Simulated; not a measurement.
InSe: space group C2/m (No. 12), a = 11.653 Å, b = 4.109 Å, c = 5.073 Å, α = 90.00°, β = 109.86°, γ = 90.00°. The structure is a calculation's input; it may be strained or unrelaxed. Forms under 0.4 % of the area are left out.

### Which faces does the BFDH rule predict for this crystal?

The forms computed, by share of the surface:

| form | faces | d (Å) | share of area (%) |
| --- | --- | --- | --- |
| {110} | 4 | 3.848 | 29.4 |
| {200} | 2 | 5.480 | 27.9 |
| {001} | 2 | 4.771 | 23.2 |
| {2 0 -1} | 2 | 4.418 | 15.5 |
| {1 1 -1} | 4 | 3.187 | 4.0 |

Widths along a, b and c stand as 1.00 : 1.23 : 1.06.

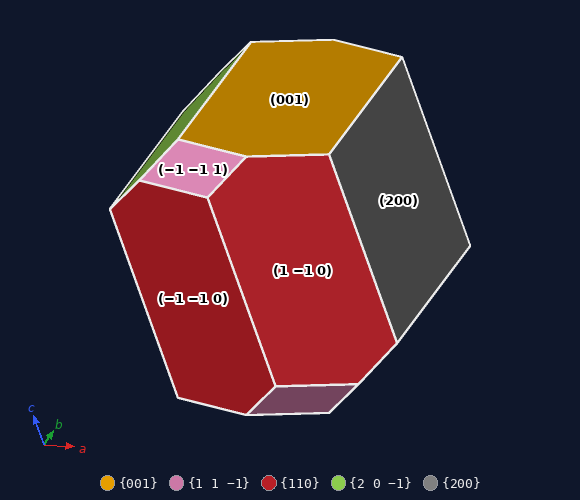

The computed shape, faces indexed. The rule is geometric and ignores bonding and growth conditions.

The calculation behind this (4 atoms in its input) needed 3.8 min on one thread of Arm Neoverse V2. The host was shared, and the program was a development build.
